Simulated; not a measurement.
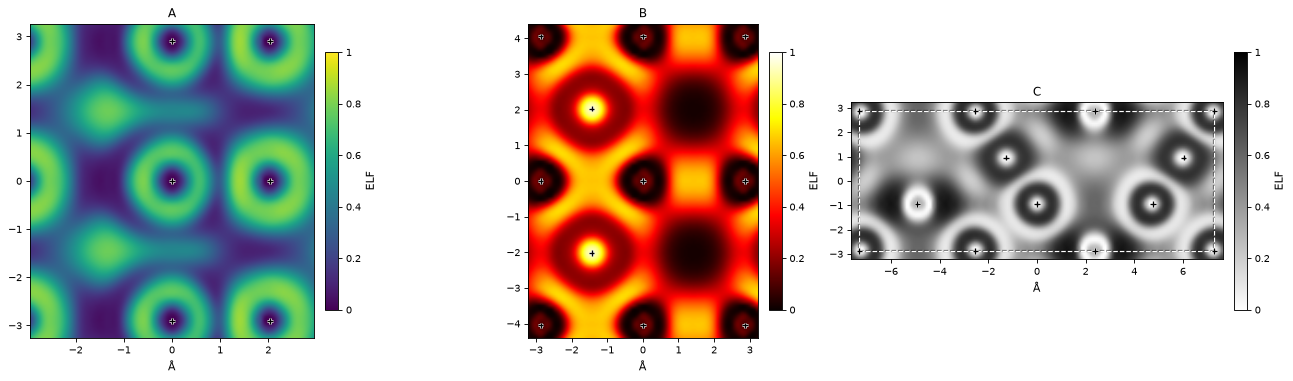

The ELF of 3 systems, each on a plane through atoms (crosses mark nuclei in the plane).

The calculation used DFT r2SCAN, scalar-relativistic, plane waves, PAW.

System 1: Al$_{2}$Cu, the (101) plane of the conventional cell. Space group Fm-3m; a structure from a database of computed crystals, not necessarily the ambient phase; computed without spin polarisation.

```xyz
12
Lattice="4.0547 4.0547 0.0000 -4.0547 4.0547 0.0000 0.0000 0.0000 5.7340" Properties=species:S:1:pos:R:3 pbc="T T T"
Al    0.0000    2.0274    1.4335
Al   -2.0274    4.0547    4.3005
Al    0.0000    6.0821    1.4335
Al    2.0274    4.0547    4.3005
Al   -2.0274    4.0547    1.4335
Al    0.0000    2.0274    4.3005
Al    2.0274    4.0547    1.4335
Al    0.0000    6.0821    4.3005
Cu   -2.0274    2.0274    0.0000
Cu    0.0000    0.0000    2.8670
Cu    2.0274    2.0274    0.0000
Cu    0.0000    4.0547    2.8670
```

System 2: Zr$_{2}$AlC, the (110) plane of the conventional cell. Space group P6₃/mmc; a structure from a database of computed crystals, not necessarily the ambient phase.

```yaml
crystal:
  lattice:
    - [3.31940, 0.00000, 0.00000]
    - [-1.65970, 2.87469, 0.00000]
    - [0.00000, 0.00000, 14.58196]
  atoms:
    - { symbol: Zr, position: [0.33333, 0.66667, 0.08666] }
    - { symbol: Zr, position: [0.66667, 0.33333, 0.58666] }
    - { symbol: Zr, position: [0.66667, 0.33333, 0.91334] }
    - { symbol: Zr, position: [0.33333, 0.66667, 0.41334] }
    - { symbol: Al, position: [0.33333, 0.66667, 0.75000] }
    - { symbol: Al, position: [0.66667, 0.33333, 0.25000] }
    - { symbol: C, position: [0.00000, 0.00000, 0.00000] }
    - { symbol: C, position: [0.00000, 0.00000, 0.50000] }
```

System 3: TaN, the (010) plane of the conventional cell. Space group P-62m.

```xyz
6
Lattice="5.1996 0.0000 0.0000 -2.5998 4.5030 0.0000 0.0000 0.0000 2.9104" Properties=species:S:1:pos:R:3 pbc="T T T"
Ta    0.0000    3.0020    1.4552
Ta    2.5998    1.5010    1.4552
Ta    0.0000    0.0000    0.0000
N     2.0404    0.0000    0.0000
N     1.5796    2.7360    0.0000
N    -1.0202    1.7670    0.0000
```

Question: Which map belongs to which system?

Answer: Panel A is system 3, TaN: the plane holds Ta and N. Ta–N (2.04 Å): the ELF peaks at about 0.85 in the valence shell of N, 0.6 Å from its nucleus, and is about 0.30 at the midpoint. Panel B is system 1, Al$_{2}$Cu: the plane holds Al and Cu. Al–Cu (2.48 Å): the ELF peaks at about 0.70 between the atoms. Panel C is system 2, Zr$_{2}$AlC: the plane holds Zr, Al and C. Zr–C (2.30 Å): the ELF peaks at about 0.80 in the valence shell of C, 0.7 Å from its nucleus, and is about 0.25 at the midpoint (no localised pair shows between them).

Wall times: r2SCAN relaxation (8 atoms), 95 s on 2 threads; r2SCAN cell relaxation (2 runs, 3 to 6 atoms), 88 s to 2.3 min each on one thread. They ran on various Arm Neoverse and Intel Xeon processors. Launch command of the longest: `dft run input.yaml --threads 1 --pin off --max-ram 2560MiB --backend cpu --events-out ev --progress --plain --runs-dir out`. Each time covers all that its run computed. The hosts were shared, so the times are rough. The program was a development build.
